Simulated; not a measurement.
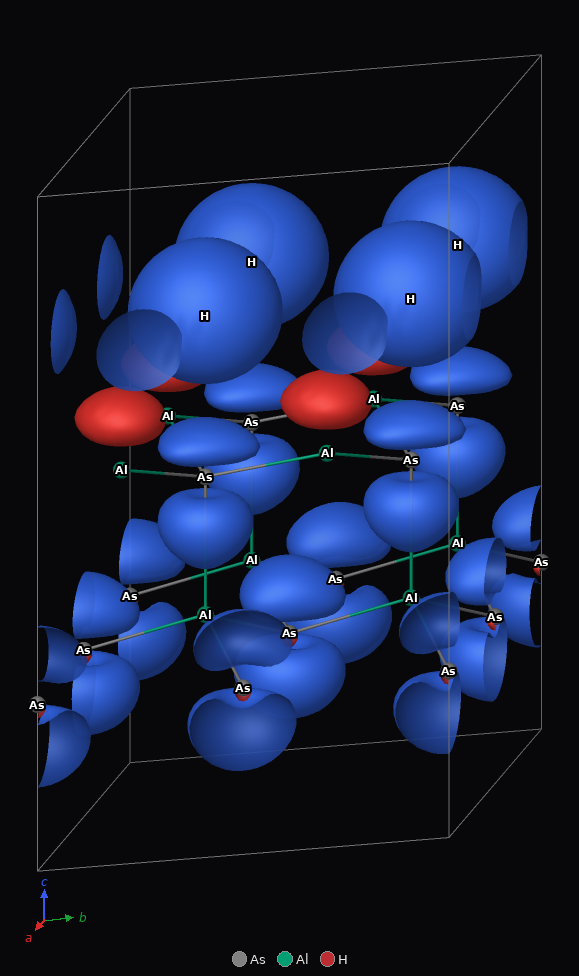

Figure. Al2As2H (slab). Isosurfaces of the magnetisation density (up minus down) at +0.008 (blue) and −0.008 e/Å³ (red), seen slightly off an axis. Sticks mark near contacts.

A point of a scan over the structure, not its minimum; not relaxed (largest force 0.6 eV/Å); PAW files of the earlier set (soft_1); spin-polarised.

The calculation used DFT PBE+D3(BJ), scalar-relativistic, plane waves, PAW.

Core electrons are frozen (PAW), and the valence fields are smoothed inside the atomic spheres.

```yaml
crystal:
  lattice:
    - [4.00498, 0.00000, 0.00000]
    - [-2.00249, 3.46841, 0.00000]
    - [0.00000, 0.00000, 21.44657]
  atoms:
    - { symbol: As, position: [0.00000, 0.00000, 0.18651] }
    - { symbol: Al, position: [0.33333, 0.66667, 0.22463] }
    - { symbol: As, position: [0.33333, 0.66667, 0.34803] }
    - { symbol: Al, position: [0.66667, 0.33333, 0.37519] }
    - { symbol: H, position: [0.33333, 0.66667, 0.49176] }
```

Describe the spin distribution.

Answer. The largest spin moments sit on H: +0.7 μB in one cell of 5 atoms, with smaller moments on other sites: As (up to +0.07 μB): a single local moment. The cell of the calculation (5 atoms) carries 1.0 μB of net spin moment.

Timing: a run of the PBE+D3(BJ) single point behind this (5 atoms in its input) needed 68 s of wall time on one thread of Arm Neoverse N1, with a peak memory of 0.49 GiB. Launch command: `dft run input.yaml --threads 1 --pin off --max-ram 3072MiB --backend cpu --events-out ev --progress --plain --runs-dir out`. The host was shared, and the program was a development build.
